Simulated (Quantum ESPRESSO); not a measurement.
**Energy of AlCu₃ along an even scaling of the cell**

System: AlCu₃ (Fm-3m, 4 atoms in the cell).
Method: Kohn-Sham DFT of a periodic cell, PBE, SSSP 1.3 efficiency PBE, no spin polarisation (Quantum ESPRESSO 7.5).

The 7 runs differ only in the geometry, by an even scaling of the cell at fixed fractional positions. The structure derives from a Materials Project entry.

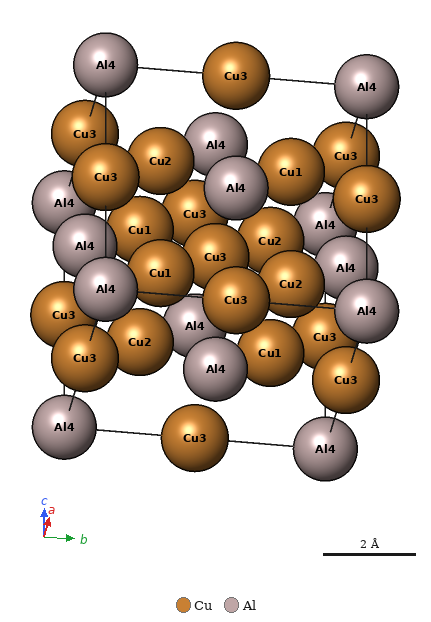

Figure 1. The structure of run 4 (spheres-only view of the cell 4 times as large as that of the calculation, set on its symmetry axes, seen at an oblique angle; atoms are numbered from 1 in the order of the input).

### Input of run 4
```
&CONTROL
  calculation = 'scf'
  prefix = 'pwscf'
  outdir = './tmp'
  pseudo_dir = './pseudo'
  tprnfor = .true.
  tstress = .true.
  disk_io = 'low'
/
&SYSTEM
  ibrav = 0
  nat = 4
  ntyp = 2
  ecutwfc = 55
  ecutrho = 440
  nbnd = 26
  occupations = 'smearing'
  smearing = 'fd'
  degauss = 0.00367493
/
&ELECTRONS
  conv_thr = 8d-10
  electron_maxstep = 120
  mixing_beta = 0.5
/
ATOMIC_SPECIES
Cu    63.5460 Cu.paw.z_11.ld1.psl.v1.0.0-low.upf
Al    26.9815 Al.pbe-n-kjpaw_psl.1.0.0.UPF
CELL_PARAMETERS angstrom
   0.0000000000    2.8880109880    2.8880109880
   2.8880109880    0.0000000000    2.8880109880
   2.8880109880    2.8880109880    0.0000000000
ATOMIC_POSITIONS crystal
Cu     0.7500000000    0.7500000000    0.7500000000
Cu     0.2500000000    0.2500000000    0.2500000000
Cu     0.5000000000    0.5000000000    0.5000000000
Al     0.0000000000    0.0000000000    0.0000000000
K_POINTS automatic
8 8 8 0 0 0
```

### File pp_density.in of run 4
```
&INPUTPP
  prefix = 'pwscf'
  outdir = './tmp'
  filplot = 'density.dat'
  plot_num = 0
/
&PLOT
  nfile = 1
  filepp(1) = 'density.dat'
  iflag = 3
  output_format = 6
  fileout = 'density.cube'
/
```

### File pp_potential.in of run 4
```
&INPUTPP
  prefix = 'pwscf'
  outdir = './tmp'
  filplot = 'potential.dat'
  plot_num = 11
/
&PLOT
  nfile = 1
  filepp(1) = 'potential.dat'
  iflag = 3
  output_format = 6
  fileout = 'potential.cube'
/
```

Command:
```bash
OMP_NUM_THREADS=1 pw.x -in pw.in > pw.out
OMP_NUM_THREADS=1 pp.x -in pp_density.in > pp_density.out
OMP_NUM_THREADS=1 pp.x -in pp_potential.in > pp_potential.out
```

Run 3 has the same physical settings and fractional positions; its lattice vectors (Å) are:
```
   0.000000    2.868628    2.868628
   2.868628    0.000000    2.868628
   2.868628    2.868628    0.000000
```

### Results, with one run withheld

```tsv
run	volume per atom (Å³)	free energy per atom, from the lowest run given (meV)	pressure (GPa)
1	11.321	59.82	16.96
2	11.562	36.96	12.69
3	11.803	?	?
4	12.044	8.77	5.51
5	12.285	2.22	2.50
6	12.526	0.00	−0.26
7	12.767	1.69	−2.66
```

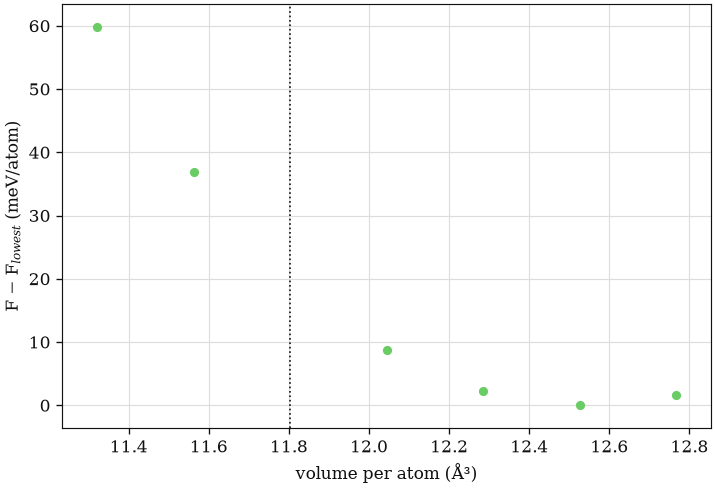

Figure 2. Free energy per atom of the runs given; the dotted line marks run 3.

Estimate the energy of run 3 from the others.

A cubic polynomial in V^(−2/3) (the Birch–Murnaghan form), fitted to the 6 runs given, misses them by at most 0.01 meV per atom. With x = V^(−2/3) − 0.19009 Å⁻², it reads F = 7.9773 + 3335.9 x + 3.5198e+05 x² + 6.4877e+05 x³ (meV per atom). At run 3 it gives 20.16 meV per atom, and the run itself gives 20.16. The slope of the fit gives a pressure −dF/dV of 9.31 GPa there, and the run prints 8.92 GPa. The two needn't agree exactly: the fit is approximate, and the printed stress is taken on a finite basis. The fit has its minimum at 12.538 Å³ per atom, where V d²F/dV² gives 134 GPa: the bulk modulus at this level, since symmetry fixes the shape and the positions.

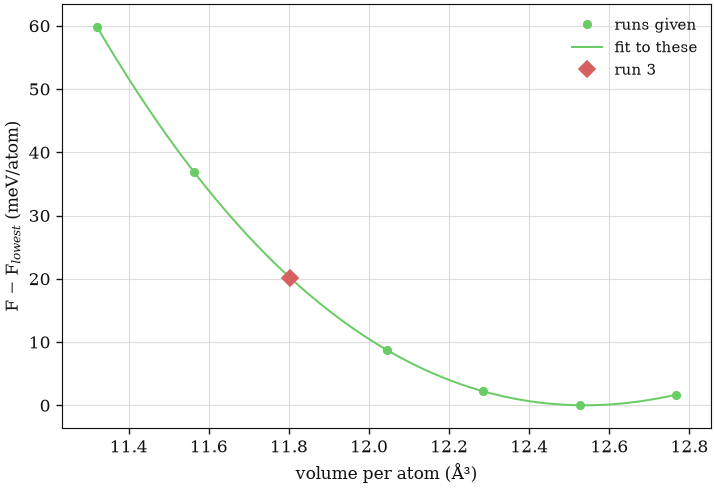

Figure 3. The fit and the withheld run.

### Some lines of the output (run 3)
```
[...]
     total energy              =    -678.76381301 Ry
     total energy              =    -678.83643294 Ry
     total energy              =    -678.83760077 Ry
     total energy              =    -678.83762382 Ry
     total energy              =    -678.83752685 Ry
     total energy              =    -678.83757868 Ry
     total energy              =    -678.83757989 Ry
     total energy              =    -678.83758006 Ry
     total energy              =    -678.83758008 Ry
     the Fermi energy is    12.7268 ev
!    total energy              =    -678.83758009 Ry
     The total energy is F=E-TS. E is the sum of the following terms:
     Computing stress (Cartesian axis) and pressure
          total   stress  (Ry/bohr**3)                   (kbar)     P=       89.19
```

Timing: 7 timed runs behind this (PBE single point; inputs of 4 atoms) took 63 to 77 s of wall time each (median 71 s), on one thread of Arm Neoverse V1. The hosts were shared with other jobs, which can slow a run.
